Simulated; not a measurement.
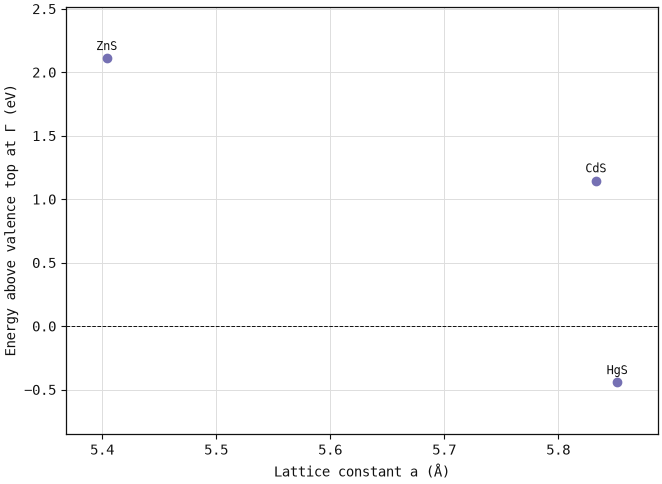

Lowest conduction level at Γ, counted from the valence-band top at Γ, for three zincblende crystals against the lattice constant, each in its database cell. A negative value at Γ means that the s-like level, then filled, lies under the p-like triplet: the bands are inverted and there is no gap. All by the program with PBE, without spin-orbit coupling, no moments; potentials: built-in PAW.

**How does the value at Γ change from Zn to Hg?**

ZnS 2.11, CdS 1.15 and HgS −0.44 eV: it falls at each step to the heavier element.

| compound | a (Å) | k mesh | Γ (eV) |
| --- | --- | --- | --- |
| ZnS | 5.404 | 9×9×9 | 2.11 |
| CdS | 5.833 | 8×8×8 | 1.15 |
| HgS | 5.852 | 8×8×8 | −0.44 |

LDA, GGA and most meta-GGA functionals understate gaps. The usual form of CdS is wurtzite, though both occur. HgS: spin-orbit coupling is left out, which matters for Hg. The usual form of HgS is cinnabar. Whether the bands of zincblende HgS are inverted is disputed; GW and measurements point to a positive gap. The cells aren't all at rest for this functional, so they lie at different pressures.

Timing: 3 timed runs behind this (PBE single point; inputs of 2 atoms) needed 1.4 to 2.2 s of wall time each, on one thread of Intel Xeon at 2.3 GHz. Launch command: `dft run input.yaml --threads 1 --pin off --max-ram 3584MiB --backend cpu --events-out ev --progress --plain --runs-dir out`. The hosts were shared with other jobs. The program was a development build.
